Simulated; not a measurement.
## Sn: geometry relaxation (part 2 of 3)

Sn (P6₃/mmc, 4 atoms in the cell); DFT PBEsol, scalar-relativistic, plane waves, PAW, no spin polarisation; cutoff 420 eV, 12×12×4 k-mesh, Gaussian smearing of 0.1 eV. The structure was made by swapping elements on the sites of another compound; it need not be a known phase. It belongs to a series of runs on one base structure; here: Co -> Sn on all its sites, cell and atoms relaxed.

Geometry of the input (Å; fractional positions):
```
2.6229  0.0000  0.0000
-1.3115  2.2715  0.0000
0.0000  0.0000  8.5088
Sn 0.0000  0.0000  0.0000
Sn 0.3333  0.6667  0.2500
Sn 0.0000  0.0000  0.5000
Sn 0.6667  0.3333  0.7500
```

### What the program printed, continued
```
SCF iter   1: F=—  HF=-23798.932783 eV  |F-HF|=—  |Δ(HF+E_count)|=         —  Δρ=8.61e-4  dr2=7.45e-4  ethr=6.97e-7  ⟨swp⟩=3.0  Hψ=12462  notcnv=0
eigensolver tolerance schedule calibrated: the retry pair's looser diagonalisation under-reported the residual by θ = 0.48 (0.13/decade); ethr = c·dr2/N_el runs at the constant in force after the calibration composes with the one it found (an armed cap, an earlier calibration), c = 5.9e-2
preconditioner: auto → Kerker (q_TF=auto, 2.481 Å⁻¹)  [metal: Δε(μ)=0.102 eV  Ē_g=19.496 eV  σ=0.100 eV  W_gap=0.49  n_scr=26 (ndim 8)  ℏωp=27.9 eV  f_vac=0.000  D(μ)=1.39/eV (n_scr^D=4)]
SCF iter   2: F=—  HF=-23798.932671 eV  |F-HF|=—  |Δ(HF+E_count)|=   1.11e-4  Δρ=5.53e-4  dr2=2.81e-4  ethr=6.97e-7  ⟨swp⟩=2.0  Hψ=3528  notcnv=0
SCF iter   3: F=—  HF=-23798.932617 eV  |F-HF|=—  |Δ(HF+E_count)|=   5.39e-5  Δρ=1.01e-4  dr2=1.17e-5  ethr=2.95e-7  ⟨swp⟩=2.5  Hψ=3527  notcnv=0
SCF iter   4: F=-23798.932614 eV  HF=-23798.932614 eV  |F-HF|=1.12e-7  |Δ(HF+E_count)|=   3.15e-6  Δρ=2.00e-5  dr2=2.56e-7  ethr=4.19e-10  ⟨swp⟩=5.6  Hψ=9236  notcnv=0
the search or the solves at the SCF's close seem to have found levels that the self-consistency loop had missed (the run counts 1). By its estimate they hold under 1e-12 electrons; where the run keeps them, the occupations were computed again with them
SCF 9 converged in 4 iterations: F = -23798.932614 eV  dr2 = 2.56e-7
  greatest PAW one-centre occupation: 0.991 electrons in one spin orbital (limit 2), on the Sn atom at site 3 (counted from 0), in its partial waves of l = 2
relax step   9: F+E_penalty+E_count = -23798.93261439 eV  Δ(F+E_penalty+E_count) = -1.757e-1 eV  max|allowed force component| = 3.585e-17 eV/Å  Δτ_max = 0.0000 Å  P = +3.927 GPa  Ω = 99.145 Å³  energy of the carried Pulay correction = -1.406e-3 eV  (4 SCF iters, dr2 threshold 4.00e-7 eV, accepted)
Crystal: 4 atoms, lattice volume = 104.238 Å³
Basis set: ecut = 420 eV, 2027 PW (Γ), exchange–correlation on 48×48×144 points (8 copies of the dense FFT grid, shifted against one another)
iter 1 solved again at ethr=5.64e-7 eV; its pass at ethr=3.10e-3 eV (dr2=3.16e-4 eV) is discarded
SCF iter   1: F=—  HF=-23799.001362 eV  |F-HF|=—  |Δ(HF+E_count)|=         —  Δρ=7.79e-4  dr2=6.57e-4  ethr=5.64e-7  ⟨swp⟩=3.0  Hψ=12481  notcnv=0
eigensolver tolerance schedule calibrated: the retry pair's looser diagonalisation under-reported the residual by θ = 0.52 (0.14/decade); ethr = c·dr2/N_el runs at the constant in force after the calibration composes with the one it found (an armed cap, an earlier calibration), c = 5.2e-2
preconditioner: auto → Kerker (q_TF=auto, 2.460 Å⁻¹)  [metal: Δε(μ)=0.074 eV  Ē_g=19.322 eV  σ=0.100 eV  W_gap=0.40  n_scr=26 (ndim 8)  ℏωp=27.2 eV  f_vac=0.000  D(μ)=1.50/eV (n_scr^D=4)]
SCF iter   2: F=—  HF=-23799.001261 eV  |F-HF|=—  |Δ(HF+E_count)|=   1.01e-4  Δρ=5.02e-4  dr2=2.48e-4  ethr=5.64e-7  ⟨swp⟩=2.2  Hψ=3525  notcnv=0
SCF iter   3: F=—  HF=-23799.001214 eV  |F-HF|=—  |Δ(HF+E_count)|=   4.64e-5  Δρ=9.71e-5  dr2=1.16e-5  ethr=2.30e-7  ⟨swp⟩=2.4  Hψ=3531  notcnv=0
SCF iter   4: F=-23799.001212 eV  HF=-23799.001212 eV  |F-HF|=8.99e-8  |Δ(HF+E_count)|=   2.89e-6  Δρ=1.93e-5  dr2=2.75e-7  ethr=3.70e-10  ⟨swp⟩=5.4  Hψ=9187  notcnv=0
SCF 10 converged in 4 iterations: F = -23799.001212 eV  dr2 = 2.75e-7
relax step  10: F+E_penalty+E_count = -23799.00121162 eV  Δ(F+E_penalty+E_count) = -6.860e-2 eV  max|allowed force component| = 4.510e-17 eV/Å  Δτ_max = 0.0000 Å  P = +0.658 GPa  Ω = 104.238 Å³  energy of the carried Pulay correction = -2.969e-3 eV  (4 SCF iters, dr2 threshold 4.00e-7 eV, accepted)
Crystal: 4 atoms, lattice volume = 105.320 Å³
Basis set: ecut = 420 eV, 2123 PW (Γ), exchange–correlation on 48×48×144 points (8 copies of the dense FFT grid, shifted against one another)
iter 1 solved again at ethr=2.30e-8 eV; its pass at ethr=3.10e-3 eV (dr2=1.29e-5 eV) is discarded
SCF iter   1: F=—  HF=-23799.003618 eV  |F-HF|=—  |Δ(HF+E_count)|=         —  Δρ=1.68e-4  dr2=3.27e-5  ethr=2.30e-8  ⟨swp⟩=4.1  Hψ=11993  notcnv=0
eigensolver tolerance schedule calibrated: the retry pair's looser diagonalisation under-reported the residual by θ = 0.61 (0.12/decade); ethr = c·dr2/N_el runs at the constant in force after the calibration composes with the one it found (an armed cap, an earlier calibration), c = 7.2e-2
preconditioner: auto → Kerker (q_TF=auto, 2.456 Å⁻¹)  [metal: Δε(μ)=0.072 eV  Ē_g=19.274 eV  σ=0.100 eV  W_gap=0.39  n_scr=38 (ndim 8)  ℏωp=27.1 eV  f_vac=0.000  D(μ)=1.65/eV (n_scr^D=4)]
SCF iter   2: F=—  HF=-23799.003611 eV  |F-HF|=—  |Δ(HF+E_count)|=   6.79e-6  Δρ=1.10e-4  dr2=1.28e-5  ethr=2.30e-8  ⟨swp⟩=2.3  Hψ=3448  notcnv=0
SCF iter   3: F=—  HF=-23799.003609 eV  |F-HF|=—  |Δ(HF+E_count)|=   2.60e-6  Δρ=2.15e-5  dr2=6.19e-7  ethr=1.64e-8  ⟨swp⟩=2.8  Hψ=3390  notcnv=0
SCF iter   4: F=-23799.003608 eV  HF=-23799.003608 eV  |F-HF|=2.56e-9  |Δ(HF+E_count)|=   1.50e-7  Δρ=4.46e-6  dr2=1.58e-8  ethr=5.11e-10  ⟨swp⟩=6.1  Hψ=7299  notcnv=0
SCF 11 converged in 4 iterations: F = -23799.003608 eV  dr2 = 1.58e-8
relax step  11: F+E_penalty+E_count = -23799.00360848 eV  Δ(F+E_penalty+E_count) = -2.397e-3 eV  max|allowed force component| = 6.245e-17 eV/Å  Δτ_max = 0.0000 Å  P = +0.085 GPa  Ω = 105.320 Å³  energy of the carried Pulay correction = -3.309e-3 eV  (4 SCF iters, dr2 threshold 4.00e-7 eV, accepted)
iter 1 solved again at ethr=4.04e-7 eV; its pass at ethr=3.10e-3 eV (dr2=2.26e-4 eV) is discarded
SCF iter   1: F=—  HF=-23799.006277 eV  |F-HF|=—  |Δ(HF+E_count)|=         —  Δρ=1.14e-4  dr2=2.23e-6  ethr=4.04e-7  ⟨swp⟩=2.9  Hψ=12685  notcnv=0
preconditioner: auto → Kerker (q_TF=auto, 2.456 Å⁻¹)  [metal: Δε(μ)=0.071 eV  Ē_g=19.270 eV  σ=0.100 eV  W_gap=0.39  n_scr=38 (ndim 8)  ℏωp=27.1 eV  f_vac=0.000  D(μ)=1.65/eV (n_scr^D=4)]
SCF iter   2: F=—  HF=-23799.006279 eV  |F-HF|=—  |Δ(HF+E_count)|=   1.14e-6  Δρ=5.52e-5  dr2=5.19e-7  ethr=3.98e-9  ⟨swp⟩=2.1  Hψ=3475  notcnv=0
SCF iter   3: F=—  HF=-23799.006279 eV  |F-HF|=—  |Δ(HF+E_count)|=   7.51e-7  Δρ=1.46e-5  dr2=7.57e-8  ethr=9.27e-10  ⟨swp⟩=2.0  Hψ=3507  notcnv=0
SCF iter   4: F=-23799.006279 eV  HF=-23799.006279 eV  |F-HF|=5.82e-11  |Δ(HF+E_count)|=   3.13e-8  Δρ=1.30e-6  dr2=8.44e-10  ethr=7.14e-12  ⟨swp⟩=4.2  Hψ=8424  notcnv=0
SCF 12 converged in 4 iterations: F = -23799.006279 eV  dr2 = 8.44e-10
relax step  12: F+E_penalty+E_count = -23799.00627937 eV  Δ(F+E_penalty+E_count) = -2.671e-3 eV  max|allowed force component| = 5.146e-17 eV/Å  Δτ_max = 0.0000 Å  P = +0.064 GPa  Ω = 105.320 Å³  stress off target by 2.61e-1 GPa  SCF on the basis re-selected at this cell (its energy is not comparable with the rows above)  (4 SCF iters)
```

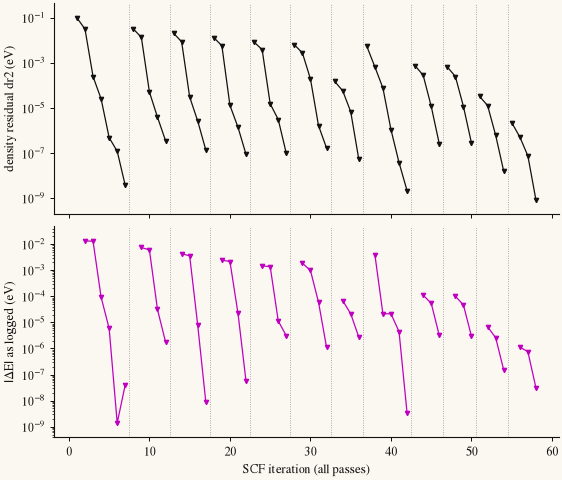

Fig. 1: Convergence of the self-consistent field: density residual dr2 and size of the energy change against the SCF iteration. The dotted lines part the SCF passes of the relaxation: geometry steps, rejected trials and re-solves on a re-selected basis. The 12 passes take 4 to 7 iterations each, 58 in all.

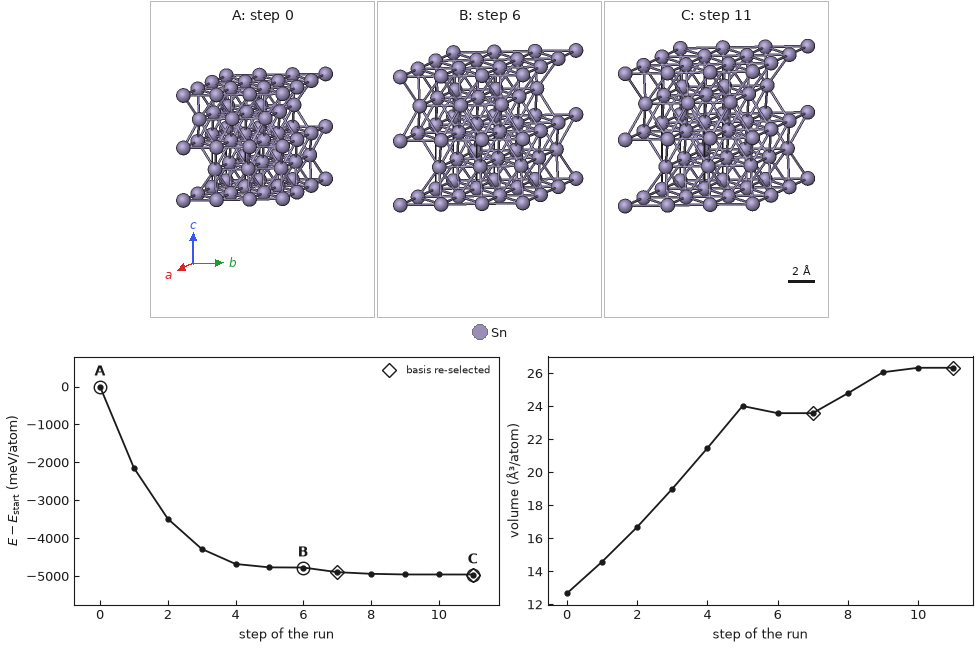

Fig. 2: Frames of the relaxation (ball-and-stick view of the cell of the calculation, repeated 3 × 3 × 1, seen slightly off an axis) above the curves, on which the letters mark them (the first geometry is step 0 here and step 1 in the log).

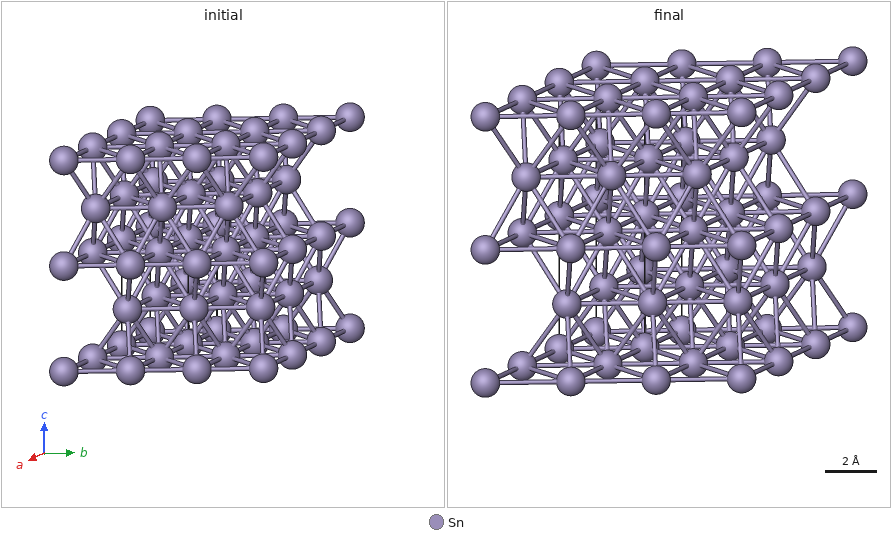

Fig. 3: Before (left) and after (right) the relaxation, at one scale (ball-and-stick view of the cell of the calculation, repeated 3 × 3 × 1, seen slightly off an axis). After 9 geometry steps the energy has fallen by 4956 meV per atom. All forces vanish by symmetry, so only the cell relaxes. The pressure goes from 234.63 to 0.06 GPa. The atoms keep their places relative to the cell (all moves are under 0.005 Å). Cell: a = b 2.623 → 3.367 Å (+28.4 %), c 8.509 → 10.728 Å (+26.1 %). Volume +107.8 %. Distances before and after: Sn1–Sn1 2.623 → 3.367 Å, Sn1–Sn2 2.611 → 3.312 Å. The space group stays P6_3/mmc (No. 194). The energy change given includes the shifts at the re-selections in mid-walk, which come without any move. A last SCF at the same geometry on a re-selected plane-wave basis shifts the energy by −0.7 meV per atom. (Atoms are counted from 1 in the order of the input.)

```
basis re-selected at this cell: Δ(F+E_penalty+E_count) = -2.671e-3 eV, ΔP = -0.021 GPa vs the last step (what re-selecting the basis moved, of the pressure what is left beyond the Pulay correction that the steps carried, after the strain that the cell walked since its last selection, with what the two solves' SCF thresholds leave and, on support functions, any second-order correction that the steps lacked; it is no measure of the basis error at this ecutwfc). This SCF's stress stands 2.61e-1 GPa from its target on what of the cell is left free (relax.cell.stress_tol is 5.00e-1 GPa) and its largest allowed force component is 5.15e-17 eV/Å (relax.f_tol is 5.00e-2 eV/Å): within both
SCF converged after 4 iterations
Free energy (F): -23799.006279 eV
Harris-Foulkes:  -23799.006279 eV  (|F-HF|=5.82e-11)
Internal energy: -23798.998049 eV  (E = F + TS)
E sigma→0 (E₀):  -23799.002164 eV
Entropy (-TS):   -0.008230 eV (-2.058 meV/atom)
Fermi energy:    11.163326 eV
--- Per-component energies (eV) ---
  E_band       = -303.465149
  E_kinetic    = 747.033846
  E_local      = -3212.742720  (includes V_loc(G=0)·N_el)
  E_nonlocal   = -123.568545
  E_hartree    = 2041.954138
  E_xc         = -1519.707028
  E_vxc        = -390.481161  (∫ρ·V_xc dr)
  E_paw        = -16253.523050  (= ΣΔE_a)
  E_vpaw       = -1407.612554  (= ΣTr[D̂ρ^β])
  E_aug_tail   = -0.000002  (compensation charges beyond the density's cutoff)
  E_ewald      = -5479.584047
  E_core_change = 1.139359  (= ΣΔE_core)
  E_smearing   = -0.008230  (= −TS)
  E_closure    = 0.000000  (closes the sum)
  Σ components = -23799.006279   (vs F -23799.006279, Δ=0.00e0)
--- Forces (eV/Å), atoms counted from 1 ---
  atom   1  Sn    -0.00000000     0.00000000    -0.00000000
  atom   2  Sn     0.00000000    -0.00000000     0.00000000
  atom   3  Sn     0.00000000     0.00000000     0.00000000
  atom   4  Sn    -0.00000000     0.00000000    -0.00000000
  max |Σ_I F_I| component: 1.85e-17 eV/Å
--- Stress (GPa, compression-positive) ---
       -0.033998      -0.000000       0.000000
       -0.000000      -0.033998      -0.000000
        0.000000      -0.000000       0.260876
  P = ⅓ Tr σ = 0.0643 GPa (0.643 kbar)
--- Band table (eV; the first three rows and the last of 57) ---
  k-point 0: bands = ["-10.2756", "-10.2736", "-10.2736", "-10.2698", "-10.2679", "-10.2679", "-10.2653", "-10.2642", "-10.2476", "-10.2476", "-10.2444", "-10.2444", "-10.2035", "-10.2035", "-10.1691", "-10.1691", "-10.1457", "-10.1457", "-10.1015", "-10.1015", "-0.1622", "1.2113", "1.2173", "4.6254", "6.4781", "12.5857", "12.5928", "16.8440", "16.8440", "17.6619", "17.6619", "17.8019", "17.8019", "18.8467"]
  k-point 1: bands = ["-10.2749", "-10.2709", "-10.2700", "-10.2700", "-10.2657", "-10.2657", "-10.2649", "-10.2642", "-10.2515", "-10.2515", "-10.2493", "-10.2493", "-10.1988", "-10.1988", "-10.1770", "-10.1770", "-10.1349", "-10.1349", "-10.1060", "-10.1060", "-0.0765", "0.6113", "1.9870", "3.9441", "7.3311", "10.6485", "14.6531", "16.9069", "16.9069", "17.3701", "17.3701", "18.1217", "18.1217", "18.7050"]
  k-point 2: bands = ["-10.2731", "-10.2731", "-10.2644", "-10.2644", "-10.2617", "-10.2617", "-10.2617", "-10.2617", "-10.2579", "-10.2579", "-10.2579", "-10.2579", "-10.1887", "-10.1887", "-10.1887", "-10.1887", "-10.1184", "-10.1184", "-10.1184", "-10.1184", "0.1811", "0.1811", "2.9164", "2.9164", "8.8717", "8.8717", "16.7693", "16.7693", "17.0887", "17.0887", "17.0887", "17.0887", "18.4763", "18.4763"]
  k-point 56: bands = ["-10.3156", "-10.3156", "-10.2719", "-10.2719", "-10.2191", "-10.2191", "-10.2184", "-10.2184", "-10.1922", "-10.1922", "-10.1919", "-10.1919", "-10.1650", "-10.1650", "-10.1580", "-10.1580", "-10.1124", "-10.1124", "-10.0983", "-10.0983", "5.5657", "5.5657", "5.5841", "5.5841", "7.9182", "7.9182", "9.1662", "9.1662", "10.0131", "10.0131", "10.0460", "10.0460", "14.4508", "14.4508"]
--- Relaxed structure (10 steps of the walk, 10 accepted, 2 SCFs on fresh bases) ---
  F+E_penalty+E_count = -23799.00627937 eV   max|allowed force component| = 5.146e-17 eV/Å   (the final SCF, on the basis selected at the relaxed cell)
  cell:  # Å, volume = 105.3197 Å³
    - [3.3668877588191255, 3.705580080707749e-11, 2.6424670753756013e-17]
    - [-1.683443879441654, 2.915810330809689, -1.3212335377129864e-17]
    - [8.572309765092719e-17, 2.5976494057426826e-32, 10.728069979845426]
  atoms:
    - { symbol: Sn, position: [3.2949449474456383e-34, -1.5980297217922378e-34, -2.623002153208934e-36] }
    - { symbol: Sn, position: [0.3333333333333333, 0.6666666666666667, 0.25] }
    - { symbol: Sn, position: [-1.5407439555097887e-33, -1.675309224530383e-34, 0.5] }
    - { symbol: Sn, position: [0.6666666666666669, 0.3333333333333333, 0.7500000000000001] }
```

### Trajectory as extended XYZ (Å, eV, eV/Å), 12 frames, from step=1 to step=12
```
4
Lattice="2.6229 0.0000 0.0000 -1.3115 2.2715 0.0000 0.0000 0.0000 8.5088" Properties=species:S:1:pos:R:3:forces:R:3 step=1 energy=-23779.17974 pressure_GPa=234.63
Sn    0.0000    0.0000    0.0000    0.0000   0.0000   0.0000
Sn    0.0000    1.5143    2.1272    0.0000   0.0000   0.0000
Sn    0.0000    0.0000    4.2544    0.0000   0.0000   0.0000
Sn    1.3115    0.7572    6.3816    0.0000   0.0000   0.0000
4
Lattice="2.7477 0.0000 0.0000 -1.3739 2.3796 0.0000 0.0000 0.0000 8.9232" Properties=species:S:1:pos:R:3:forces:R:3 step=2 energy=-23787.75477 pressure_GPa=135.41
Sn    0.0000    0.0000    0.0000    0.0000   0.0000   0.0000
Sn    0.0000    1.5864    2.2308    0.0000   0.0000   0.0000
Sn    0.0000    0.0000    4.4616    0.0000   0.0000   0.0000
Sn    1.3739    0.7932    6.6924    0.0000   0.0000   0.0000
4
Lattice="2.8732 0.0000 0.0000 -1.4366 2.4883 0.0000 0.0000 0.0000 9.3374" Properties=species:S:1:pos:R:3:forces:R:3 step=3 energy=-23793.12107 pressure_GPa=75.60
Sn    0.0000    0.0000    0.0000    0.0000   0.0000   0.0000
Sn    0.0000    1.6589    2.3343    0.0000   0.0000   0.0000
Sn    0.0000    0.0000    4.6687    0.0000   0.0000   0.0000
Sn    1.4366    0.8294    7.0030    0.0000   0.0000   0.0000
4
Lattice="3.0012 0.0000 0.0000 -1.5006 2.5991 0.0000 0.0000 0.0000 9.7431" Properties=species:S:1:pos:R:3:forces:R:3 step=4 energy=-23796.30532 pressure_GPa=38.80
Sn    0.0000    0.0000    0.0000    0.0000   0.0000   0.0000
Sn    0.0000    1.7328    2.4358    0.0000   0.0000   0.0000
Sn    0.0000    0.0000    4.8716    0.0000   0.0000   0.0000
Sn    1.5006    0.8664    7.3073    0.0000   0.0000   0.0000
4
Lattice="3.1324 0.0000 0.0000 -1.5662 2.7127 0.0000 0.0000 0.0000 10.1055" Properties=species:S:1:pos:R:3:forces:R:3 step=5 energy=-23797.89472 pressure_GPa=15.04
Sn    0.0000    0.0000    0.0000    0.0000   0.0000   0.0000
Sn    0.0000    1.8085    2.5264    0.0000   0.0000   0.0000
Sn    0.0000    0.0000    5.0527    0.0000   0.0000   0.0000
Sn    1.5662    0.9042    7.5791    0.0000   0.0000   0.0000
4
Lattice="3.2635 0.0000 0.0000 -1.6318 2.8263 0.0000 0.0000 0.0000 10.4148" Properties=species:S:1:pos:R:3:forces:R:3 step=6 energy=-23798.25251 pressure_GPa=-2.73
Sn    0.0000    0.0000    0.0000    0.0000   0.0000   0.0000
Sn    0.0000    1.8842    2.6037    0.0000   0.0000   0.0000
Sn    0.0000    0.0000    5.2074    0.0000   0.0000   0.0000
Sn    1.6318    0.9421    7.8111    0.0000   0.0000   0.0000
4
Lattice="3.2388 0.0000 0.0000 -1.6194 2.8049 0.0000 0.0000 0.0000 10.3834" Properties=species:S:1:pos:R:3:forces:R:3 step=7 energy=-23798.27097 pressure_GPa=0.12
Sn    0.0000    0.0000    0.0000    0.0000   0.0000   0.0000
Sn    0.0000    1.8699    2.5959    0.0000   0.0000   0.0000
Sn    0.0000    0.0000    5.1917    0.0000   0.0000   0.0000
Sn    1.6194    0.9350    7.7876    0.0000   0.0000   0.0000
4
Lattice="3.2388 0.0000 0.0000 -1.6194 2.8049 0.0000 0.0000 0.0000 10.3834" Properties=species:S:1:pos:R:3:forces:R:3 step=8 energy=-23798.75692 pressure_GPa=8.00
Sn    0.0000    0.0000    0.0000    0.0000   0.0000   0.0000
Sn    0.0000    1.8699    2.5959    0.0000   0.0000   0.0000
Sn    0.0000    0.0000    5.1917    0.0000   0.0000   0.0000
Sn    1.6194    0.9350    7.7876    0.0000   0.0000   0.0000
4
Lattice="3.2989 0.0000 0.0000 -1.6494 2.8569 0.0000 0.0000 0.0000 10.5197" Properties=species:S:1:pos:R:3:forces:R:3 step=9 energy=-23798.93261 pressure_GPa=3.93
Sn    0.0000    0.0000    0.0000    0.0000   0.0000   0.0000
Sn    0.0000    1.9046    2.6299    0.0000   0.0000   0.0000
Sn    0.0000    0.0000    5.2599    0.0000   0.0000   0.0000
Sn    1.6494    0.9523    7.8898    0.0000   0.0000   0.0000
```

Timing: the PBEsol cell relaxation behind this (4 atoms in its input) took 2.5 min of wall time on one thread of Intel Xeon at 2.5 GHz (Skylake/Cascade Lake), with a peak memory of 0.47 GiB. Launch command: `dft run input.yaml --threads 1 --pin off --max-ram 2560MiB --backend cpu --events-out ev --progress --plain --runs-dir out`. The host was shared, and the program was a development build.
